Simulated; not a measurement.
Consider LaB2Pd2C.

Space group I4/mmm. The cell comes from a database of computed structures, not from a measurement.

```
CELL_PARAMETERS angstrom
3.96428 0.00000 0.00000
0.00000 3.96428 0.00000
0.00000 0.00000 10.38405
ATOMIC_POSITIONS crystal
La 0.50000 0.50000 0.00000
La 0.00000 0.00000 0.50000
B 0.00000 0.00000 0.14241
B 0.50000 0.50000 0.64241
B 0.50000 0.50000 0.35759
B 0.00000 0.00000 0.85759
Pd 0.00000 0.50000 0.25000
Pd 0.50000 0.00000 0.75000
Pd 0.50000 0.00000 0.25000
Pd 0.00000 0.50000 0.75000
C 0.00000 0.00000 0.00000
C 0.50000 0.50000 0.50000
```

The calculation used DFT PBE, scalar-relativistic, plane waves, PAW.

### What makes up the frontier states of this crystal?

The calculation finds no gap at the Fermi level. The states at the Fermi level: Pd 4d (30 %), La 5d (25 %) and B 2p (25 %) by Löwdin projection on a minimal orbital set; in space Pd about 55 %, La about 20 %, B about 15 % and C about 10 %. The two measures disagree here: the projection uses a minimal set of atomic orbitals, while the spatial cells share out diffuse density by volume.

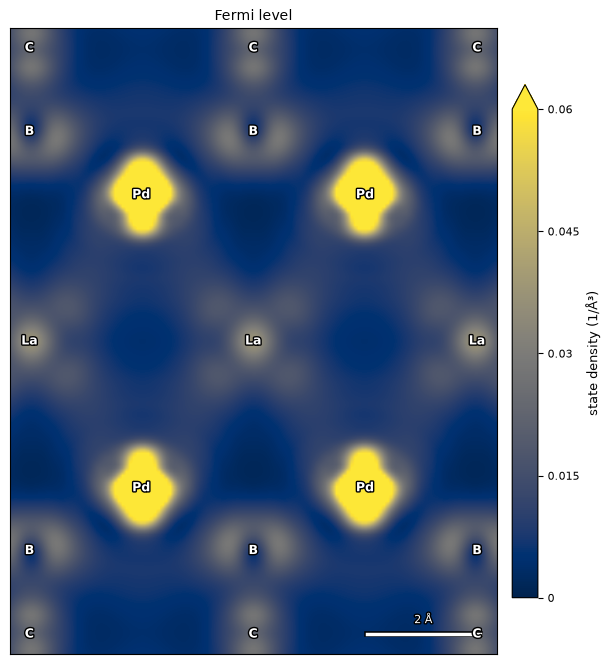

Computed densities of these states (window −0.25 to +0.25 eV about the Fermi level) on the (010) plane of the conventional cell.

The plotted fields are those of the smooth pseudo-waves, so they aren't physical inside the PAW spheres.

Time and hardware: of two timed runs behind this (inputs of 6 atoms), the shorter took 16 s of wall time and the longer 78 s, on 2 threads of Arm Neoverse N1. Launch command: `dft run input.yaml --threads 2 --pin off --max-ram 4096MiB --backend cpu --events-out ev --progress --plain --runs-dir out`. The hosts were shared with other jobs. The program was a development build.
